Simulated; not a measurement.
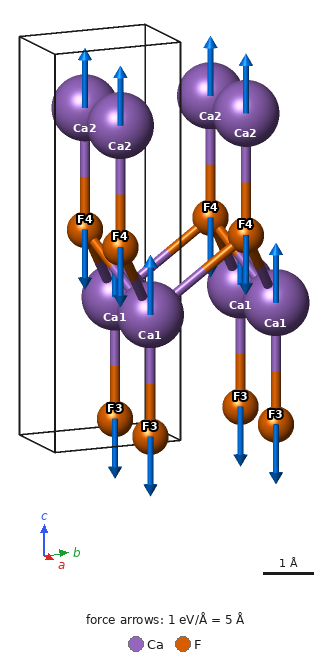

A changed version of a symmetric starting cell of CaF (made from another compound by putting F in place of Br), with the computed forces as blue arrows. Besides, all lengths are scaled by −3.9 % (volume −11.3 %). Style: ball-and-stick. Shown: the cell of the calculation, repeated 2 × 2 × 1 with one cell outlined, slightly off an axis.

Theory: DFT PBEsol, scalar-relativistic, plane waves, PAW. Settings: plane-wave cutoff 420 eV; k-point mesh 15 × 15 × 6; occupations gaussian; smearing width 0.1 eV; no spin polarisation.

**How do the forces relate to the distortion?**

The atoms keep their fractional coordinates. No relaxation follows. The starting cell wasn't computed here and needn't be at equilibrium, so the pressure needn't be due to the change alone. Near-neighbour distances before and after: Ca–F 2.629 → 2.526 Å, Ca–F 2.582 → 2.481 Å. The space group stays P6_3mc (No. 186). The pressure is −1.2 GPa (not all of it need come from the change, since the unchanged cell can be under pressure at this level too). The principal stresses (compression positive) are −12.2 GPa along c and 4.3 GPa across it. The largest forces, 0.24 eV/Å, act on Ca1, Ca2, F3 and F4; on F3 it points along −c.

Timing: the PBEsol single point behind this (4 atoms in its input) took 34 s of wall time on one thread (processor not recorded). Launch command: `dft run input.yaml --threads 1 --pin off --max-ram 1331MiB --backend cpu --events-out ev --progress --plain --runs-dir out`. The program was a development build.
